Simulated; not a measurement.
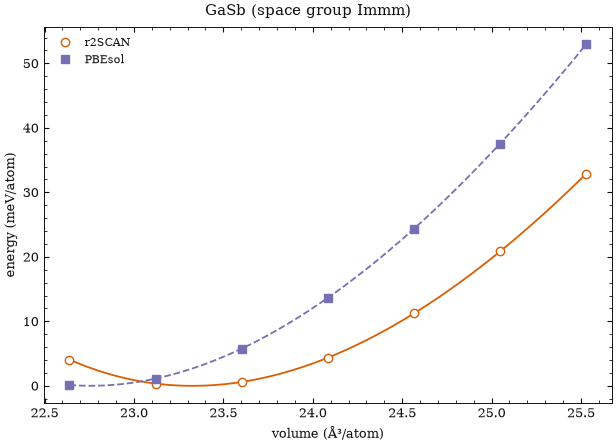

The picture above shows the energy against volume, with one curve for each functional, for GaSb (space group Immm).

Method: plane-wave DFT, no spin polarisation; energies at scaled volumes of the given cell, shape and fractions fixed, counted from the fit's minimum, third-order Birch-Murnaghan fit. All runs: no spin polarisation.

| setting | value |
| --- | --- |
| k mesh | 10×10×10 |
| occupations | Fermi–Dirac |
| smearing width | 0.05 eV |
| potentials | built-in PAW |

Settings that differ: r2SCAN: density cutoff 2000 eV, wave cutoff 500 eV; PBEsol: density cutoff 1680 eV, wave cutoff 420 eV.

The numbers behind the figure:

r2SCAN:
```
volume (Å³/atom)  energy (meV/atom)
           22.64               4.06
           23.12               0.35
           23.60               0.60
           24.08               4.36
           24.57              11.23
           25.05              20.84
           25.53              32.88
```

PBEsol:
```
volume (Å³/atom)  energy (meV/atom)
           22.64               0.12
           23.12               1.11
           23.60               5.76
           24.08              13.64
           24.57              24.35
           25.05              37.57
           25.53              52.99
```

Keep in mind: the atomic fractions, and in a volume scan the shape, are frozen while scaling, which makes layered, chain and framework solids too stiff.

Wall time of the runs with 2 atoms in the input: PBEsol single point (7 runs), 1.4 to 1.9 s each; r2SCAN single point (7 runs), 2.9 to 3.8 s each; PBEsol equation of state, 11 s; r2SCAN equation of state, 22 s. They ran on 2 threads of AMD EPYC 9R45 (Zen 5). The times give a sense of scale, and aren't a controlled comparison. The hosts were shared with other jobs. The program was a development build.
